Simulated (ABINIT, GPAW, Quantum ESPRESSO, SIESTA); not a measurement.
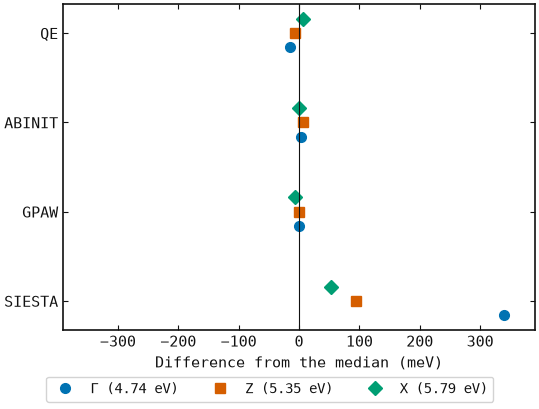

Lowest conduction level at each named k point, counted from the valence-band top at Γ, for BaBrF, space group P4/nmm (No. 129), 6 atoms in the cell; a = 4.508 Å, c = 7.441 Å (tetragonal axes). Four programs ran PBEsol (no spin polarisation, no spin-orbit coupling) on the same cell and 6×6×4 k mesh. The plot shows each result less the median of the plane-wave runs, which the legend gives.

### How well do the programs agree?

The plane-wave programs (GPAW, Quantum ESPRESSO and ABINIT) agree within 20 meV at these points. SIESTA departs by up to +340 meV (at Γ).

| program | kind | valence electrons | Γ (eV) | Z (eV) | X (eV) |
| --- | --- | --- | --- | --- | --- |
| SIESTA | local basis | 48 | 5.082 | 5.447 | 5.841 |
| GPAW | plane waves | 48 | 4.742 | 5.352 | 5.782 |
| ABINIT | plane waves | 48 | 4.746 | 5.358 | 5.788 |
| Quantum ESPRESSO | plane waves | 48 | 4.727 | 5.346 | 5.795 |

Settings. PseudoDojo 0.4 standard (PBEsol files), Fermi-Dirac smearing of 0.05 eV (SIESTA). PAW data sets generated in the run's folder for this functional, 800 eV cutoff, Fermi-Dirac smearing of 0.05 eV (GPAW 26.7.0). PseudoDojo NC SR PBEsol v0.4.1 standard, 1143 eV cutoff, Fermi-Dirac smearing of 0.05 eV (ABINIT 10.8.3 (patched build)). GBRV 1.5 PBEsol, 612 eV cutoff, Fermi-Dirac smearing of 0.05 eV (Quantum ESPRESSO 7.5).

Spin-orbit coupling is left out, which matters for Br. LDA, GGA and most meta-GGA functionals understate gaps. ABINIT: this release of the barium file is off. SIESTA: the basis of atomic orbitals isn't converged, which shifts gaps and empty levels.

Wall-clock, with 6 atoms in the input: PBEsol single point in Quantum ESPRESSO, 94 s on 2 MPI ranks, on Arm Neoverse V2 or Intel Xeon 6975P-C (Granite Rapids). The hosts were shared with other jobs, which can slow a run.
